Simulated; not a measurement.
**Si16O31 (charge +1): field-gradient calculation (part 1 of 4)**

Si16O31 (defect cell, 47 atoms in the cell, total charge +1), computed with DFT, PBE, plane waves, PAW, spin-polarised.

The structure derives from an entry of the Crystallography Open Database.

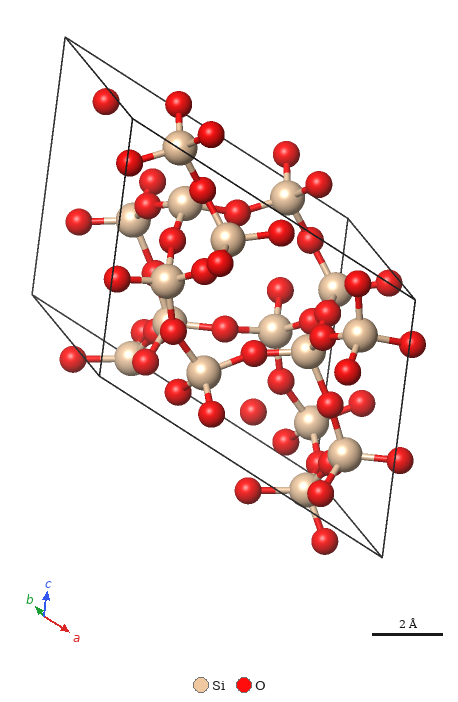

*The structure as given in the input (ball-and-stick view of the reduced cell, seen slightly off an axis; bonded neighbours outside the cell are drawn too).*

Near neighbours in the crystal (not all of them lie inside the picture): Si has 4 O at 1.55 to 1.70 Å; Si has 3 O at 1.55 to 1.70 Å; O has 2 Si at 1.55 to 1.70 Å.

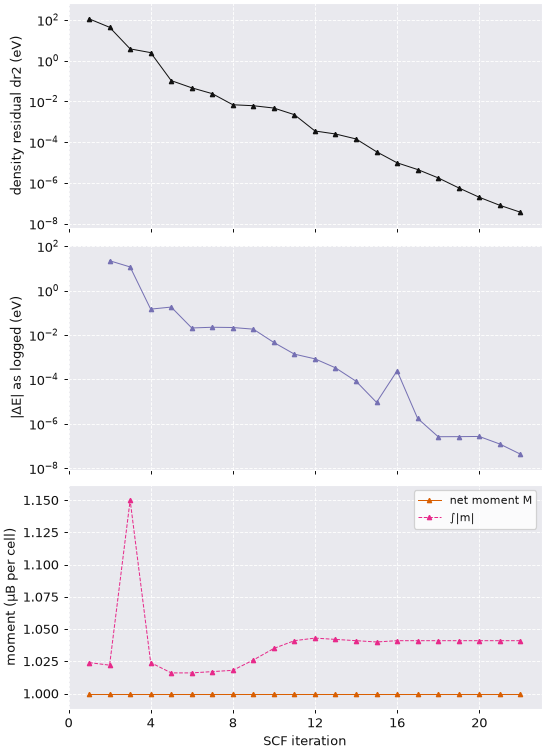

*Convergence of the self-consistent field: density residual dr2, size of the energy change and magnetic moment against the SCF iteration.*

The residual falls at every step. The net moment stays at 1.0 μB per cell.

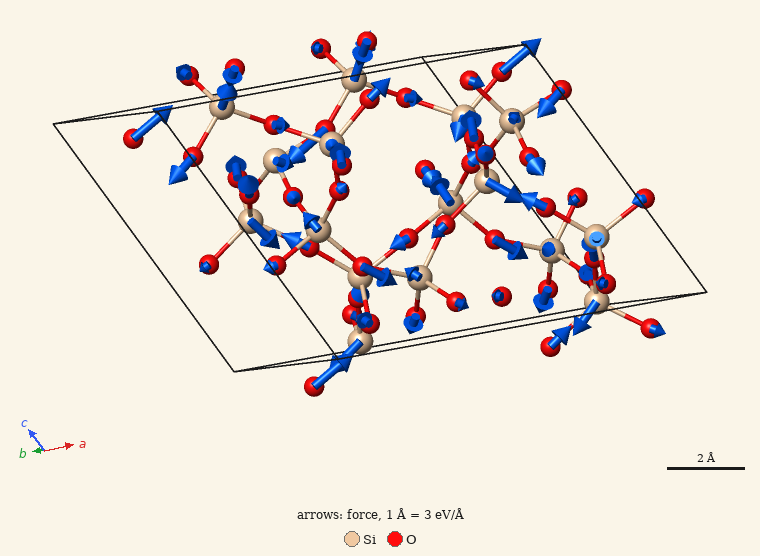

*Forces on the atoms as blue arrows (ball-and-stick view of the reduced cell, seen at an oblique angle; bonded neighbours outside the cell are drawn too).*

The largest act on O27 (4.59 eV/Å); Si5 (4.49 eV/Å); O20 (4.13 eV/Å); O32 (3.82 eV/Å), among others. Atoms are counted from 1 in the order of the input and aren't labelled in the picture. The geometry is not a stationary point of this energy.

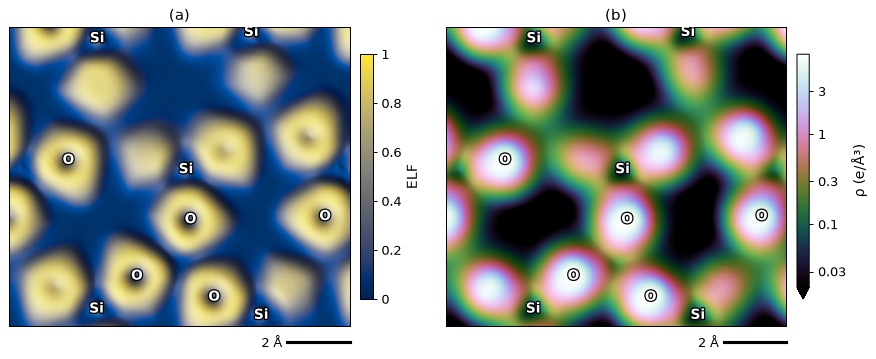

*(a) ELF; (b) valence charge density (pseudo) on the (111) plane of the calculation cell.*

The plane passes through Si and O nuclei. Si–O (1.61 Å): ρ at the midpoint is about 1.3 e/Å³; the ELF peaks at about 0.85 between the atoms (a shared but strongly polarised pair). Si–O (1.66 Å): ρ at the midpoint is about 1.1 e/Å³; the ELF peaks at about 0.85 between the atoms (a polar covalent bond). The density dies away to nearly zero in the voids. The plotted fields are those of the smooth pseudo-waves, so they aren't physical inside the PAW spheres.

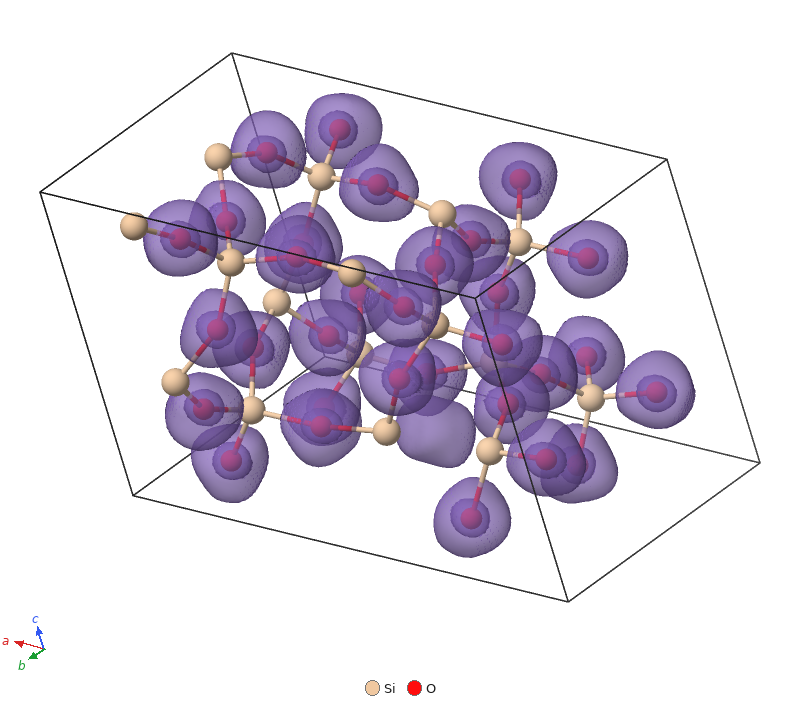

*Isosurface of the ELF at 0.75 (purple), seen at an oblique angle. Only the valence region is drawn (cores and ρ < 0.01 e/Å³ removed). Sticks mark near contacts. The outline is the calculation cell.*

Profiles from the grid: Si–O (1.55 Å): the ELF peaks at about 0.85 between the atoms, which marks a polar covalent bond.

The input that produced these results follows, with the program's output.

### The input
```yaml
crystal:
  lattice:
    - [0.0, 7.22, 7.3]
    - [7.09, 0.0, 7.3]
    - [7.09, 7.22, 0.0]
  atoms:
    - { symbol: Si, position: [0.233, 0.235, 0.24] }
    - { symbol: Si, position: [0.733, 0.735, 0.74] }
    - { symbol: Si, position: [0.735, 0.233, 0.792] }
    - { symbol: Si, position: [0.235, 0.733, 0.292], spin: 0.5 }
    - { symbol: Si, position: [0.24, 0.792, 0.733] }
    - { symbol: Si, position: [0.74, 0.292, 0.233] }
    - { symbol: Si, position: [0.792, 0.74, 0.235] }
    - { symbol: Si, position: [0.292, 0.24, 0.735] }
    - { symbol: Si, position: [0.3735, 0.3605, 0.3675] }
    - { symbol: Si, position: [0.8735, 0.8605, 0.8675] }
    - { symbol: Si, position: [0.8605, 0.3735, 0.3985] }
    - { symbol: Si, position: [0.3605, 0.8735, 0.8985] }
    - { symbol: Si, position: [0.3675, 0.3985, 0.8735] }
    - { symbol: Si, position: [0.8675, 0.8985, 0.3735] }
    - { symbol: Si, position: [0.3985, 0.8675, 0.3605], spin: 0.5 }
    - { symbol: Si, position: [0.8985, 0.3675, 0.8605] }
    - { symbol: O, position: [0.311, 0.287, 0.314] }
    - { symbol: O, position: [0.811, 0.787, 0.814] }
    - { symbol: O, position: [0.787, 0.311, 0.588] }
    - { symbol: O, position: [0.287, 0.811, 0.088] }
    - { symbol: O, position: [0.314, 0.588, 0.811] }
    - { symbol: O, position: [0.814, 0.088, 0.311] }
    - { symbol: O, position: [0.588, 0.814, 0.287] }
    - { symbol: O, position: [0.088, 0.314, 0.787] }
    - { symbol: O, position: [0.3555, 0.3335, 0.7595] }
    - { symbol: O, position: [0.8555, 0.8335, 0.2595] }
    - { symbol: O, position: [0.3335, 0.8555, 0.5515] }
    - { symbol: O, position: [0.8335, 0.3555, 0.0515] }
    - { symbol: O, position: [0.2595, 0.5515, 0.3555] }
    - { symbol: O, position: [0.7595, 0.0515, 0.8555] }
    - { symbol: O, position: [0.0515, 0.2595, 0.3335] }
    - { symbol: O, position: [0.5515, 0.7595, 0.8335] }
    - { symbol: O, position: [0.8385, 0.2575, 0.8465] }
    - { symbol: O, position: [0.2575, 0.3385, 0.0575] }
    - { symbol: O, position: [0.7575, 0.8385, 0.5575] }
    - { symbol: O, position: [0.8465, 0.5575, 0.3385] }
    - { symbol: O, position: [0.3465, 0.0575, 0.8385] }
    - { symbol: O, position: [0.5575, 0.3465, 0.2575] }
    - { symbol: O, position: [0.0575, 0.8465, 0.7575] }
    - { symbol: O, position: [0.7595, 0.3695, 0.3205] }
    - { symbol: O, position: [0.2595, 0.8695, 0.8205] }
    - { symbol: O, position: [0.3695, 0.2595, 0.5505] }
    - { symbol: O, position: [0.8695, 0.7595, 0.0505] }
    - { symbol: O, position: [0.3205, 0.0505, 0.2595] }
    - { symbol: O, position: [0.8205, 0.5505, 0.7595] }
    - { symbol: O, position: [0.5505, 0.3205, 0.8695] }
    - { symbol: O, position: [0.0505, 0.8205, 0.3695] }
magnetization:
  spin_polarized: true
total_charge: 1
kpoints:
  mp_grid: { grid: [2, 2, 2] }
scf:
  occupations: { method: cold, width: 0.001 }
  mixing: { algorithm: anderson, beta: 0.2, ndim: 2 }
hamiltonian:
  xc: pbe
  pseudopotentials: { kind: paw }
output:
  forces: true
  stress: true
  populations: true
  efg: { quadrupole_moments_barn: { O: -0.02558 }, contact_densities: true }
  write_density: true
  write_potential: true
  elf: true
  volumetric_format: npy
accuracy: medium
```

Command:
```bash
dft run input.yaml --threads 4 --pin off --max-ram 8192MiB --backend cpu --events-out ev --progress --plain --runs-dir out
```

### Output
```
Engine: dft, x86_64-unknown-linux-gnu
Pseudopotentials: kind: paw
Pseudopotential: Si, paw, valence charge 4, recommended cutoff 420 eV (normal), Si.paw
Pseudopotential: O, paw, valence charge 6, recommended cutoff 420 eV (normal), O.paw
Functional definition: PBE
  parameter kappa = 0.804
  parameter beta = 0.06672455060314922
  exchange = pbe_x(kappa = kappa, mu = beta*pi^2/3)
  correlation = pbe_c(beta = beta)
Crystal: 47 atoms, lattice volume = 747.371 Å³
Basis set: ecut = 420 eV, 14611 PW (Γ), exchange–correlation on 144×144×144 points (8 copies of the dense FFT grid, shifted against one another)
Bands: 172, of which v1, the nominal top of the filled ones, is band 125 counted from 1 (124 counted from 0)
Symmetry: 1 space group operations
Space group: P1 (ITA 1), of the structure as read, at distance tolerance 9.1e-5 Å
Magnetic group: BNS 1.1 (UNI 1), of the structure as read, at distance tolerance 9.1e-5 Å
k-points: 8
Non-local potential: Si, projectors of the file, l = 0: 2, l = 1: 2, l = 2: 2
Non-local potential: O, projectors of the file, l = 0: 2, l = 1: 2, l = 2: 1
PAW form: soft (Blöchl's): semilocal exchange-correlation on the pseudo side does not see the compensation charge
PAW one-centre angular grid: Si, 110 points (default); XC on 64 Gauss nodes
PAW one-centre angular grid: O, 110 points (default); XC on 64 Gauss nodes
Initial density: superposition of atomic densities (chi_scale 0.1, normalization cell, long waves kept (reshape's long-wave potential 0.18 eV rms))
Starting moments: Σ|m| = 1 μB on 2 of 47 sites
Initial wavefunctions: pseudopotential atomic-orbital guess
Functional: x = pbe(κ = 0.804, μ = 0.2195149727645171), c = pbe(β = 0.06672455060314922)
```

A run of the calculation behind this (47 atoms in its input) took 93 s of wall time on 4 threads of Arm Neoverse V2. The host was shared, and the program was a development build.
